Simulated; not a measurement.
Ba

Input file:

```
crystal:
  lattice:
    - [-2.2273589199, 2.2273589199, 3.1494855127]
    - [2.2273589199, -2.2273589199, 3.1494855127]
    - [2.2273589199, 2.2273589199, -3.1494855127]
  atoms:
    - { symbol: Ba, position: [0.0, 0.0, 0.0] }
basis:
  ecutwfc: 420
kpoints:
  mp_grid: { grid: [16, 16, 16] }
hamiltonian:
  xc: pbe
scf:
  occupations: { method: gaussian, width: 0.15 }
output:
  forces: true
  stress: true
  eigenvalues: true
  write_density: true
  write_potential: true
  elf: true
  volumetric_format: npy
```

Launched as:

```sh
dft run input.yaml --threads 1 --pin off --max-ram 2560MiB --backend cpu --events-out ev --progress --plain --runs-dir out
```

Below, planes, directions and counts refer to the conventional cell (a = 6.30 Å, b = 6.30 Å, c = 6.30 Å, α = 90.00°, β = 90.00°, γ = 90.00°).

Space group Fm-3m (the run itself found I4/mmm).

Theory: DFT PBE, scalar-relativistic, plane waves, PAW.

Q: What will maps of the valence pseudo-density and electron localisation function show?

A: Ba–Ba (4.45 Å): ρ is about 0.04 e/Å³ halfway; the ELF is about 0.15 at the midpoint: no localised pair shows between them.

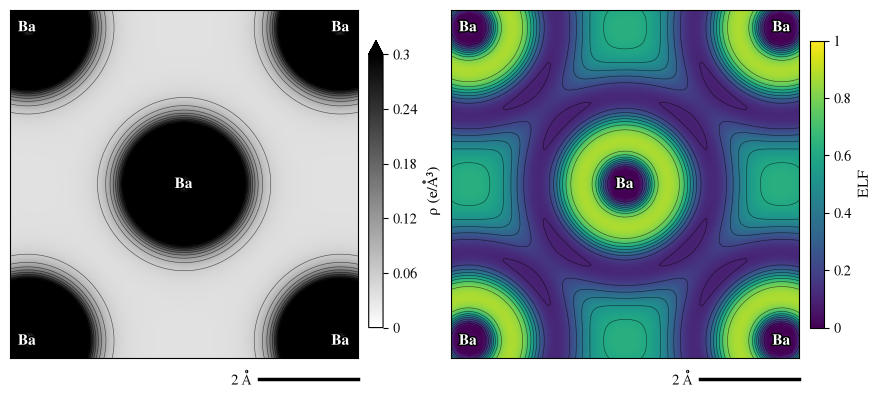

Computed valence pseudo-density and electron localisation function on the (001) plane of the conventional cell, in this order. 

In a PAW calculation such maps are meaningful between the atoms, not at the nuclei.

Cost: a run of the PBE single point behind this took 13 s of wall time on one thread of Arm Neoverse V2, with a peak memory of 0.45 GiB. The host was shared, so the time is rough. The program was a development build.
